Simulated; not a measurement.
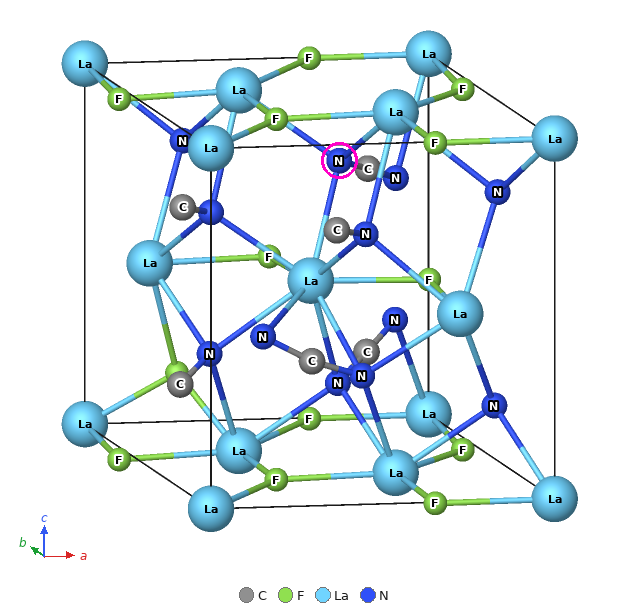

Ball-and-stick representation of a periodic structure, projected slightly off an axis. The wireframe shows the simulation cell.

The cell is given by a = 7.302 Å, b = 7.302 Å, c = 7.893 Å, α = 90.00°, β = 90.00°, γ = 105.22°.

The composition is LaCN2F.

Q: Describe the environment of the F atoms.

A: Three La at about 2.3 to 2.9 Å.

Q: Which atom does the ring mark, and what are its neighbours?

A: It is a nitrogen atom, bonded to three La and one C in a distorted tetrahedral arrangement (about 2.6 to 2.7 Å to La, 1.2 Å to C).

Q: What are the neighbours of C?

A: Two N at about 1.2 Å.

Q: What is the topology of the bonding, in broad terms?

A: The bonds build a three-dimensional framework.

Its origin is a structure listed in the Materials Project, repeated into a supercell with a point defect put in. The atoms were relaxed in a fixed cell with DFT PBE, scalar-relativistic, plane waves, PAW.

Run time: the PBE relaxation behind this (30 atoms in its input) took 2.6 min of wall time on 8 threads of Arm Neoverse V1, with a peak memory of 1.3 GiB. The host was shared with other jobs. The program was a development build.
